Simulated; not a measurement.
Input of the run:

```
crystal:
  lattice:
    - [4.3028067699, 0.0, 0.0]
    - [0.0, 4.3028067699, 0.0]
    - [0.0, 0.0, 8.3746356367]
  atoms:
    - { symbol: Sr, position: [0.0, 0.5, 0.1551267743] }
    - { symbol: Sr, position: [0.5, 0.0, 0.8448732257] }
    - { symbol: H, position: [0.0, 0.0, 0.0] }
    - { symbol: H, position: [0.5, 0.5, 0.0] }
    - { symbol: I, position: [0.0, 0.5, 0.6677424686] }
    - { symbol: I, position: [0.5, 0.0, 0.3322575314] }
kpoints:
  mp_grid: { grid: [6, 6, 4] }
  band_path:
    path:
      - [[0.0, 0.0, 0.0], [-1.67219874723e-52, 0.5, 0.0], [0.5, 0.5, 0.0], [0.0, 0.0, 0.0], [0.0, 0.0, 0.5], [-1.67219874723e-52, 0.5, 0.5], [0.5, 0.5, 0.5], [0.0, 0.0, 0.5]]
      - [[-1.67219874723e-52, 0.5, 0.0], [-1.67219874723e-52, 0.5, 0.5]]
      - [[0.5, 0.5, 0.0], [0.5, 0.5, 0.5]]
    npoints: 10
hamiltonian:
  xc: pbe
scf:
  occupations: { method: fermi_dirac, width: 0.02 }
  n_extra_bands: 5
output:
  forces: true
  stress: true
  eigenvalues: true
```

System: SrHI, space group P4/nmm (No. 129), 6 atoms in the cell, relaxed with r2SCAN+rVV10.

Method: PBE, built-in PAW set, no spin polarisation, no spin-orbit coupling, 6×6×4 k mesh, 420 eV cutoff, Fermi-Dirac smearing of 0.02 eV.

What will the density of states look like?

There is a gap; over the k points computed it is 3.15 eV (indirect; the smallest direct gap on the k mesh is 3.25 eV). Within the window shown, the tallest peak of the filled states lies 1.3 eV under the valence-band top, at about 8.5 states per eV and cell.

Spin-orbit coupling is left out, which matters for I. LDA, GGA and most meta-GGA functionals understate gaps.

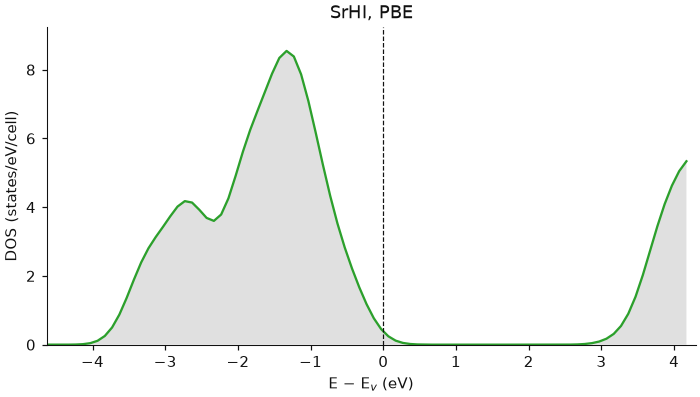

Density of states. Energies are counted from the top of the valence band. The DOS curve is built from the levels of the k mesh with Gaussians 0.55 eV wide, which also blur the band edges; ripples of that width can come from the mesh.

Cost: the PBE band structure behind this (6 atoms in its input) took 6.6 s on 2 threads of AMD EPYC 7R13 (Zen 3). The command was `dft run input.yaml --threads 2 --pin off --max-ram 20275MiB --backend cpu --events-out ev --progress --plain --runs-dir out`. The host was shared, so the time is rough. The program was a development build.
